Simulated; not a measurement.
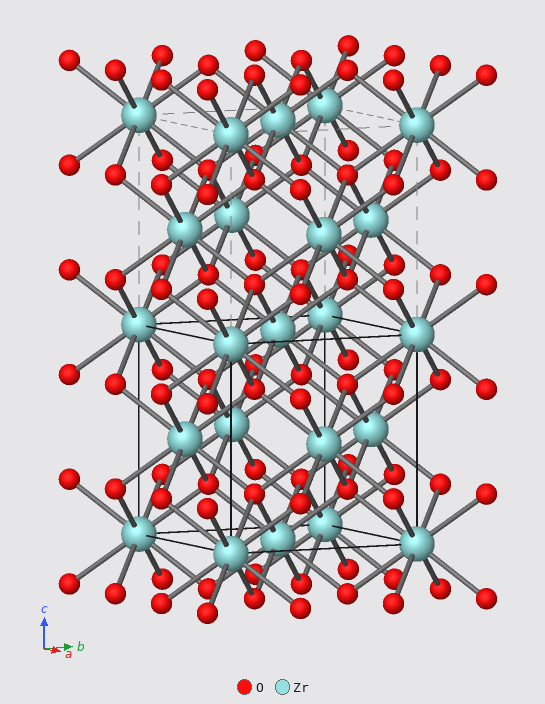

Drawn in the ball-and-stick manner and seen from a general direction. One drawn cell (a repeat of the simulation cell) is drawn solid; the view covers 1×1×2 cells. A few atoms beyond the faces are included.

The formula is ZrO$_{2}$. Strictly the space group is I4/mmm (No. 139, within 0.01 Å). It is a distorted form of a face-centred cubic structure, space group Fm-3m (No. 225) within 0.25 Å: fluorite (CaF₂ type). The cell comprises 4 formula units: 4 Zr, 8 O. Each O atom is coordinated by four Zr in a tetrahedral arrangement. About every Zr there are eight O in a cubic arrangement. Not all metal-metal contacts are counted. The bonds build a three-dimensional framework.

Starting structure: a structure as deposited in the Crystallography Open Database. The cell was then strained or its atoms displaced on purpose. An electronic-structure calculation with the program was run on it.

At this level of theory the cell isn't at rest (stretched, at -7 GPa), so its distances can differ from those at equilibrium, the more so the softer the solid.

Run time: the PBE single point behind this (3 atoms in its input) took 2.9 s on one thread of Intel Xeon at 2.7 GHz, with a peak memory of 0.35 GiB. The command was `dft run input.yaml --threads 1 --pin off --max-ram 2560MiB --backend cpu --events-out ev --progress --plain --runs-dir out`. The host was shared, and the program was a development build.
